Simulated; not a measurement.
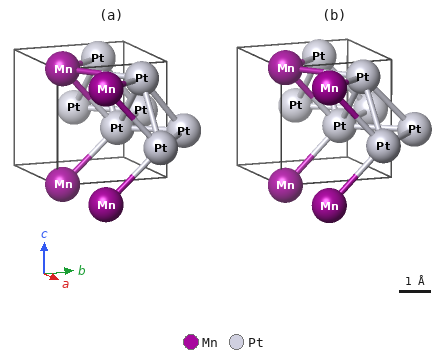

The structure of solid MnPt3 (set up in P1) before (left) and after (right) a relaxation, at one scale.

A ball-and-stick model of the cell of the calculation, repeated 2 × 1 × 1 with one cell outlined, seen slightly off an axis.

Case: input fault: a relaxation cut at too few steps.

All numbers below come from DFT PBE, scalar-relativistic, plane waves, PAW.

The input:
```yaml
crystal:
  lattice:
    - [3.897, 0.0, 0.0]
    - [0.0, 3.897, 0.0]
    - [0.0, 0.0, 3.897]
  atoms:
    - { symbol: Mn, position: [-0.0150546957, 0.0528981867, 0.0023347945], spin: 4.13 }
    - { symbol: Pt, position: [0.004063909, 0.5455110522, 0.4623060051], spin: 0.17 }
    - { symbol: Pt, position: [0.4705727908, -0.0316193463, 0.4891202789], spin: 0.17 }
    - { symbol: Pt, position: [0.5821731839, 0.5389848489, -0.010682885], spin: 0.17 }
basis:
  ecutwfc: 420
kpoints:
  mp_grid: { grid: [6, 6, 6] }
hamiltonian:
  xc: pbe
scf:
  occupations: { method: gaussian, width: 0.1 }
output:
  forces: true
  stress: true
  eigenvalues: true
  populations: true
magnetization:
  spin_polarized: true
relax:
  adjacent_minimum: "off"
  f_tol: 0.005
  max_steps: 2
  cell: { stress_tol: 0.05 }
```

Launched with:
```bash
dft run input.yaml --threads 1 --pin off --max-ram 2560MiB --backend cpu --events-out ev --progress --plain --runs-dir out
```

Q: Summarise the run.

A: The relaxation stopped without meeting its thresholds, so the last structure isn't shown to be converged. It used up its limit of 2 steps. The largest move relative to the cell is that of Pt3, 0.20 Å along [1 3 0]. By element the largest moves are Pt 0.20 Å, Mn 0.06 Å. The volume changes by +3.8 %, with a 3.897 → 3.947 Å (+1.3 %), b 3.897 → 3.927 Å (+0.8 %), c 3.897 → 3.964 Å (+1.7 %), β 90.0° → 89.7°. Among the contacts that change: Pt2–Pt3 2.456 → 2.687 Å, Pt2–Pt4 2.470 → 2.688 Å, Pt3–Pt4 2.604 → 2.801 Å, Pt3–Pt4 (another image) 2.989 → 2.803 Å. The space group stays P1 (No. 1). Over 1 geometry step the energy falls by 1.246 eV per cell of the calculation. The largest force component goes from 4.5 to 1.4 eV/Å. The pressure goes from 20.33 to −0.64 GPa. Cost: 3.5 min on 1 thread of Arm Neoverse V1, on a shared host, peak memory 0.65 GiB.
